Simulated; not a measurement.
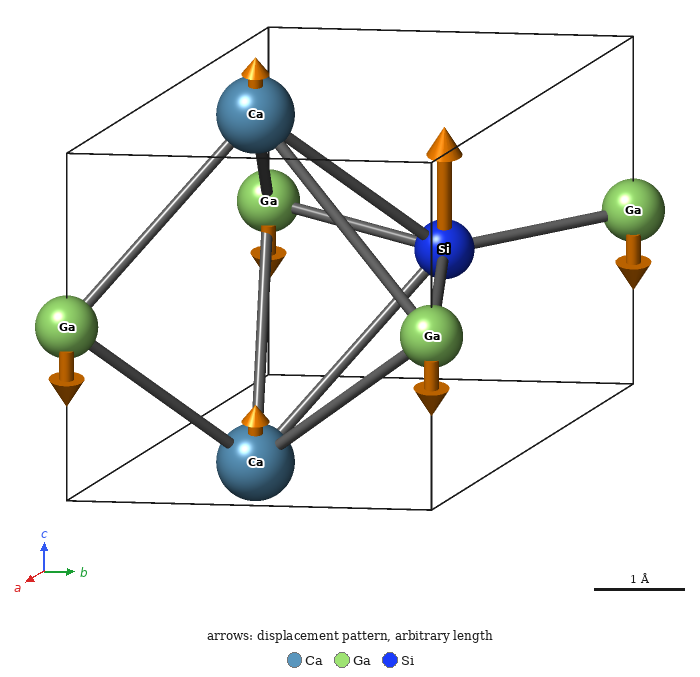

One vibrational mode of solid CaGaSi at the zone centre. The orange arrows are the displacements of the atoms (eigenvector over the root of the mass), of arbitrary overall length and sign. A ball-and-stick model of the cell of the calculation, seen from a free direction.

The calculation used DFT PBEsol, scalar-relativistic, plane waves, PAW.

Input file:
```yaml
crystal:
  lattice:
    - [4.1055795331, 0.0, 0.0]
    - [-2.0527897666, 3.5555361729, 0.0]
    - [0.0, 0.0, 4.2862023592]
  atoms:
    - { symbol: Ca, position: [0.6666666667, 0.3333333333, 0.0] }
    - { symbol: Ga, position: [0.0, 0.0, 0.5] }
    - { symbol: Si, position: [0.3333333333, 0.6666666667, 0.5] }
basis:
  ecutwfc: 420
kpoints:
  mp_grid: { grid: [12, 12, 10] }
hamiltonian:
  xc: pbesol
scf:
  occupations: { method: fermi_dirac, width: 0.15 }
output:
  eigenvalues: true
phonons:
  method: dfpt
  eigenvectors: true
```

Command:
```bash
dft run input.yaml --threads 1 --pin off --max-ram 3072MiB --backend cpu --events-out ev --progress --plain --runs-dir out
```

The frequencies depend somewhat on the k-mesh and the smearing.

Question: What mode is this, and where does it lie in the spectrum?

Answer: This is the A₂″ mode at 1.04 THz, the lowest optical level, infrared-active by symmetry. The Si and Ca sublattices move against the Ga sublattice, along c; the kinetic energy is shared as Si 52 %, Ga 42 %, Ca 6 %. In this calculation the crystal has no gap, so free carriers would screen its infrared response.

The PBEsol phonon run behind this took 5.7 min of wall time on one thread of Arm Neoverse N1, with a peak memory of 1.1 GiB. The host was shared with other jobs. The program was a development build.
